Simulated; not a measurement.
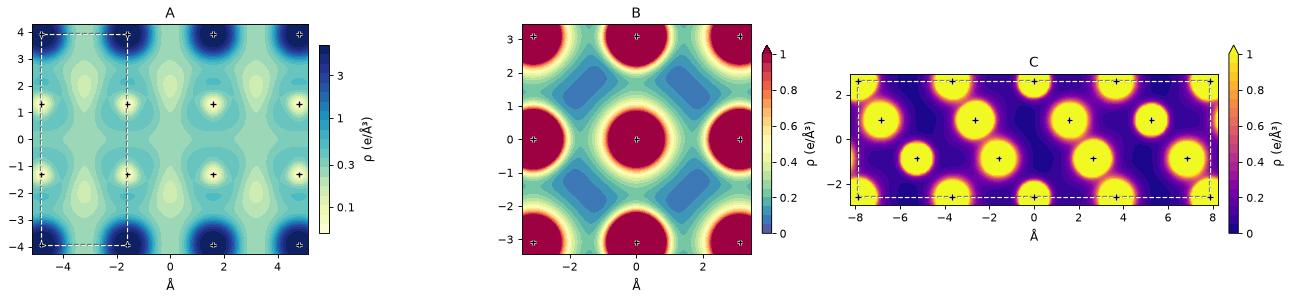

The valence charge density (pseudo) of 3 systems, each on a plane through atoms (crosses mark nuclei in the plane).

Method: Kohn-Sham DFT of a periodic cell, PBE, built-in PAW.

System 1: YSb, the (001) plane of the conventional cell. Space group Fm-3m.

```cif
data_structure
_symmetry_space_group_name_H-M 'P 1'
_symmetry_Int_Tables_number 1
_cell_length_a 6.1900
_cell_length_b 6.1900
_cell_length_c 6.1900
_cell_angle_alpha 90.000
_cell_angle_beta 90.000
_cell_angle_gamma 90.000
_cell_volume 237.18
loop_
_atom_site_label
_atom_site_type_symbol
_atom_site_fract_x
_atom_site_fract_y
_atom_site_fract_z
_atom_site_occupancy
Sb1 Sb 0.00000 0.00000 0.00000 1
Sb2 Sb 0.50000 0.50000 0.00000 1
Sb3 Sb 0.50000 0.00000 0.50000 1
Sb4 Sb 0.00000 0.50000 0.50000 1
Y1 Y 0.50000 0.00000 0.00000 1
Y2 Y 0.00000 0.50000 0.00000 1
Y3 Y 0.00000 0.00000 0.50000 1
Y4 Y 0.50000 0.50000 0.50000 1
```

System 2: NaCrO₂, the (110) plane of the conventional cell. Space group R-3m; a structure from a database of computed crystals, not necessarily the ambient phase; computed pressure about 4 GPa in this cell; spin-polarised.

```
CELL_PARAMETERS angstrom
2.99080 0.00000 0.00000
-1.49540 2.59011 0.00000
0.00000 0.00000 15.76233
ATOMIC_POSITIONS crystal
Cr 0.00000 0.00000 0.00000
Cr 0.66667 0.33333 0.33333
Cr 0.33333 0.66667 0.66667
Na 0.33333 0.66667 0.16667
Na 0.00000 0.00000 0.50000
Na 0.66667 0.33333 0.83333
O 0.66667 0.33333 0.06614
O 0.33333 0.66667 0.39947
O 0.00000 0.00000 0.73280
O 0.00000 0.00000 0.26720
O 0.66667 0.33333 0.60053
O 0.33333 0.66667 0.93386
```

System 3: Si₂Mo, the (100) plane of the conventional cell. Space group I4/mmm; computed pressure about 2 GPa in this cell.

Which map belongs to which system?

Answer. Panel A is system 3, Si₂Mo: the plane holds Mo and Si. Si–Mo (2.62 Å): the density is about 0.4 e/Å³ at the midpoint. Panel B is system 1, YSb: the plane holds Sb and Y. Y–Sb (3.10 Å): the density is about 0.22 e/Å³ at the midpoint. Panel C is system 2, NaCrO₂: the plane holds Cr, Na and O. Cr–O (2.02 Å): ρ is about 0.57 e/Å³ halfway.

Timing: 3 timed runs behind this (PBE single point; inputs of 2 to 4 atoms) needed 0.97 to 9.3 s of wall time each, on 2 threads of various AMD EPYC and Arm Neoverse processors. Launch command: `dft run input.yaml --threads 2 --pin off --max-ram 5632MiB --backend cpu --events-out ev --progress --plain --runs-dir out`. The hosts were shared, and the program was a development build.
